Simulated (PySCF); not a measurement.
## Energy of Sn along an even scaling of the cell

System: Sn (Immm, 1 atom in the cell).
Method: Kohn-Sham DFT of a periodic cell in Gaussian orbitals, PBE, DZVP-MOLOPT-SR/GTH-PBE, no spin polarisation (PySCF 2.14.0).

The 7 runs differ only in the geometry, by an even scaling of the cell at fixed fractional positions. The structure derives from a Materials Project entry.

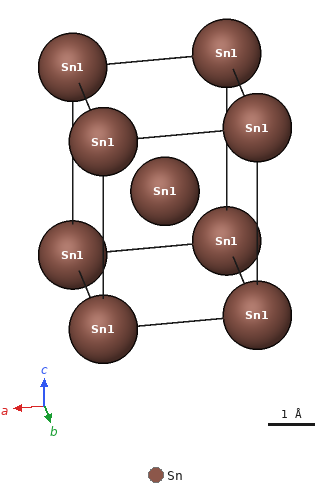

Figure 1. The structure of run 4 (spheres-only view of the cell 2 times as large as that of the calculation, set on its symmetry axes, seen at an oblique angle; atoms are numbered from 1 in the order of the input).

### Input of run 4
```python
import json
import numpy as np
from pyscf.pbc import gto, scf, dft, df

cell = gto.Cell()
cell.a = '''
 -1.7265390000    1.7755470000    2.3383420000
  1.7265390000   -1.7755470000    2.3383420000
  1.7265390000    1.7755470000   -2.3383420000'''
cell.atom = '''
Sn   0.0000000000    0.0000000000    0.0000000000'''
cell.unit = 'A'
cell.basis = 'DZVP-MOLOPT-SR-GTH-q4'
cell.pseudo = 'GTH-PBE-q4'
cell.ke_cutoff = 50  # hartree
cell.exp_to_discard = 0.02
cell.precision = 1e-08
cell.space_group_symmetry = True
cell.symmorphic = False
cell.max_memory = 2940  # MB
cell.verbose = 4
cell.build()

res = {}
kpts = cell.make_kpts([11, 11, 11], space_group_symmetry=True, time_reversal_symmetry=True)
cell.space_group_symmetry = False  # the mesh holds the operations; no search on the supercells of the integral code
mf = dft.KRKS(cell, kpts, xc='pbe')
mf = mf.multigrid_numint()
mf = mf.smearing(sigma=0.00183747, method='fermi')  # hartree
mf.conv_tol = 1e-07
mf.max_cycle = 60

mf.kernel()
res.update(converged=bool(mf.converged), e_tot=mf.e_tot, nelec=cell.nelectron, nao=cell.nao, mesh=list(map(int, cell.mesh)), a=cell.lattice_vectors().tolist(), coords=cell.atom_coords().tolist(),
           mo_energy=[np.real(x).tolist() for x in mf.mo_energy], mo_occ=[np.real(x).tolist() for x in mf.mo_occ])
res.update(e_free=mf.e_free, e_zero=mf.e_zero)
res.update(kpts=kpts.kpts_scaled_ibz.tolist(), weights=kpts.weights_ibz.tolist())
res['parts'] = {k: float(np.real(v)) for k, v in mf.scf_summary.items() if np.isscalar(v)}
json.dump(res, open('results.json', 'w'))
if not mf.converged:
    raise SystemExit('SCF not converged')

print('levels (eV)')
for i, kp in enumerate(res['kpts'][:40]):
    print('k %7.4f %7.4f %7.4f  ' % tuple(kp), ' '.join('%.3f' % (x * 27.211386) for x in res['mo_energy'][i][:7]))

mf = mf.to_khf()  # unfold to the whole mesh
kpts = mf.kpts
# Mulliken populations
dm, s = np.asarray(mf.make_rdm1()), np.asarray(mf.get_ovlp())
sites = cell.aoslice_by_atom()[:, 2:]
tot = np.einsum('kij,kji->i', dm, s).real / len(kpts)
res['mulliken'] = [cell.atom_charge(i) - tot[a0:a1].sum() for i, (a0, a1) in enumerate(sites)]
print('Mulliken charges', np.round(res['mulliken'], 5))

# density of states, Gaussians of 0.15 eV
e = np.asarray(mf.mo_energy).real.reshape(1, -1) * 27.211386
ef = mf.get_fermi()
ef = np.max(ef) * 27.211386
x = np.arange(-15, 10.01, 0.1) + round(ef, 1)
dos = np.exp(-((x[:, None, None] - e) / 0.15) ** 2 / 2).sum(-1).T / (0.15 * np.sqrt(2 * np.pi) * len(kpts)) * 2
res.update(dos_e=x.tolist(), dos=dos.tolist())
for a, b in zip(x[::5], dos.T[::5]):
    print('%8.2f' % a, ' '.join('%9.4f' % y for y in b))

# density on a uniform mesh
grids = dft.gen_grid.UniformGrids(cell)
grids.mesh = [19, 19, 19]
grids.build()
ni = dft.numint.KNumInt()
rho = [ni.get_rho(cell, x, grids, kpts) for x in [dm]]
np.save('rho.npy', np.reshape(rho, (-1, *grids.mesh)))
res['done'] = True
json.dump(res, open('results.json', 'w'))
```

Command:
```bash
OMP_NUM_THREADS=2 python -u run.py > log
```

Run 5 has the same physical settings and fractional positions; its lattice vectors (Å) are:
```
  -1.737973    1.787306    2.353828
   1.737973   -1.787306    2.353828
   1.737973    1.787306   -2.353828
```

### Results, with one run withheld

| run | volume per atom (Å³) | free energy per atom, from the lowest run given (meV) |
| --- | --- | --- |
| 1 | 26.953 | 18.94 |
| 2 | 27.526 | 8.53 |
| 3 | 28.100 | 2.36 |
| 4 | 28.673 | 0.00 |
| 5 | 29.247 | ? |
| 6 | 29.820 | 5.11 |
| 7 | 30.394 | 11.90 |

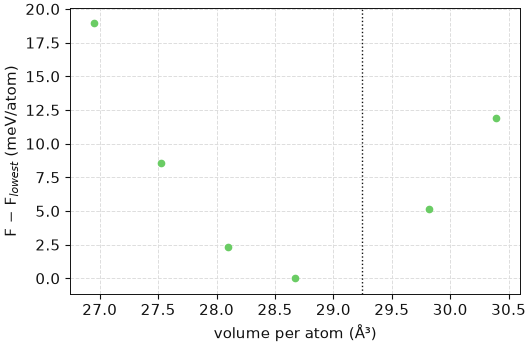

Figure 2. Free energy per atom of the runs given; the dotted line marks run 5.

Estimate the energy of run 5 from the others.

A cubic polynomial in V^(−2/3) (the Birch–Murnaghan form), fitted to the 6 runs given, misses them by under 0.01 meV per atom. With x = V^(−2/3) − 0.10709 Å⁻², it reads F = 0.24528 + 995.24 x + 8.3519e+05 x² + 2.5041e+06 x³ (meV per atom). At run 5 it gives 1.04 meV per atom, and the run itself gives 1.04. The fit has its minimum at 28.775 Å³ per atom, where V d²F/dV² gives 46.6 GPa. Cell shape and fractional positions are held, so this is the stiffness under even scaling; the relaxed bulk modulus wasn't computed.

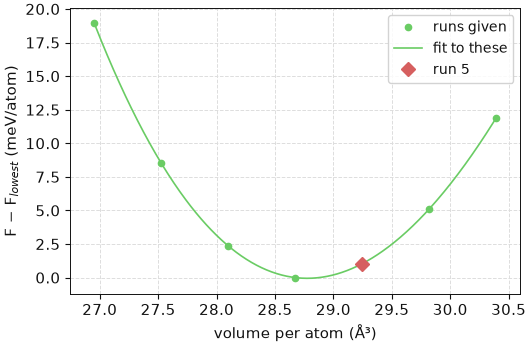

Figure 3. The fit and the withheld run.

### Output, shortened to warnings, some set-up lines, iterations and results (run 5)
```
k-points in IBZ                         weights
[...]
cycle= 1 E= -3.48842040104179  delta_E= -0.0633  |g|= 0.083  |ddm|= 21.1
cycle= 2 E= -3.48844492148814  delta_E= -2.45e-05  |g|= 0.00285  |ddm|= 0.501
cycle= 3 E= -3.48844480369267  delta_E= 1.18e-07  |g|= 0.000185  |ddm|= 0.0174
cycle= 4 E= -3.48844481382577  delta_E= -1.01e-08  |g|= 2.49e-05  |ddm|= 0.0016
    sigma = 0.00183747  Optimized mu = 0.217584670117  entropy = 0.0689853486215
nelec by numeric integration = 4.000000000000005
    Total E(T) = -3.48844481293714  Free energy = -3.48857157144567  E0 = -3.4885081921914
Extra cycle  E= -3.48844481293714  delta_E= 8.89e-10  |g|= 5.03e-06  |ddm|= 0.000231
converged SCF energy = -3.48844481293714
levels (eV)
k  0.0000  0.0000  0.0000   -4.673 13.104 13.291 13.626 17.370 18.085 18.208
k  0.5455  0.0000  0.0000   -1.149 1.906 11.360 12.136 16.512 16.719 17.939
k  0.5455  0.0000  0.4545   -0.942 2.009 10.923 11.872 16.000 16.082 18.117
k  0.5455  0.4545  0.0000   0.190 2.985 8.162 8.596 11.885 12.034 28.645
k  0.5455  0.4545  0.4545   1.468 3.013 6.831 7.366 10.897 12.967 27.898
k  0.5455  0.4545  0.5455   1.436 3.006 6.345 8.009 11.450 12.243 28.000
k  0.5455  0.5455  0.4545   0.809 3.601 7.318 7.967 10.844 11.603 28.633
k  0.6364  0.0000  0.0000   -2.268 3.682 11.570 12.198 16.885 17.206 18.355
k  0.6364  0.0000  0.3636   -2.152 3.897 11.111 11.984 16.388 16.615 18.559
k  0.6364  0.3636  0.0000   -1.475 5.330 8.616 9.031 12.509 12.633 26.952
k  0.6364  0.3636  0.3636   1.109 3.938 4.383 8.243 11.885 18.972 23.911
k  0.6364  0.3636  0.4545   1.489 3.470 5.335 6.816 12.574 15.903 25.355
k  0.6364  0.3636  0.5455   1.376 3.451 5.122 7.261 13.304 14.939 25.540
k  0.6364  0.3636  0.6364   0.817 3.882 4.395 8.831 12.462 17.821 24.360
k  0.6364  0.4545  0.3636   1.009 3.721 5.540 7.760 11.367 15.854 25.337
k  0.6364  0.4545  0.4545   0.916 3.702 6.509 7.068 12.251 13.212 26.360
k  0.6364  0.4545  0.5455   0.911 3.580 5.382 8.382 11.957 14.853 25.603
k  0.6364  0.5455  0.3636   -0.073 4.749 7.211 7.618 11.312 13.275 26.444
k  0.6364  0.5455  0.4545   -0.086 4.661 6.803 8.260 11.868 12.534 26.552
k  0.6364  0.6364  0.3636   -1.086 6.044 7.824 8.470 11.730 12.285 27.286
k  0.7273  0.0000  0.0000   -3.308 6.034 11.993 12.371 17.498 18.076 19.024
k  0.7273  0.0000  0.2727   -3.247 6.345 11.502 12.245 17.067 17.562 19.344
k  0.7273  0.0000  0.6364   0.797 3.472 4.141 9.281 13.106 19.666 24.035
k  0.7273  0.2727  0.0000   -2.876 7.974 9.507 9.887 13.503 14.388 24.277
k  0.7273  0.2727  0.2727   -1.008 5.167 5.746 9.888 14.035 20.697 21.950
k  0.7273  0.2727  0.3636   0.243 4.444 4.838 8.095 14.073 20.670 21.372
k  0.7273  0.2727  0.4545   1.295 4.269 4.361 6.237 15.601 19.115 21.003
k  0.7273  0.2727  0.5455   1.100 4.330 4.384 6.382 16.327 18.384 21.134
k  0.7273  0.2727  0.6364   -0.054 4.570 4.747 8.471 14.747 20.354 21.755
k  0.7273  0.2727  0.7273   -1.248 5.228 5.598 10.372 14.496 21.387 22.609
k  0.7273  0.3636  0.2727   0.156 3.525 5.815 9.038 12.909 21.359 21.620
k  0.7273  0.3636  0.3636   0.985 3.519 5.207 7.468 13.288 19.008 22.258
[...]
```

Cost: 7 timed runs behind this took 2.7 to 3.3 min of wall time each (median 3 min), on 2 threads of Intel Xeon at 2.5 GHz (Skylake/Cascade Lake). The hosts were shared with other jobs.
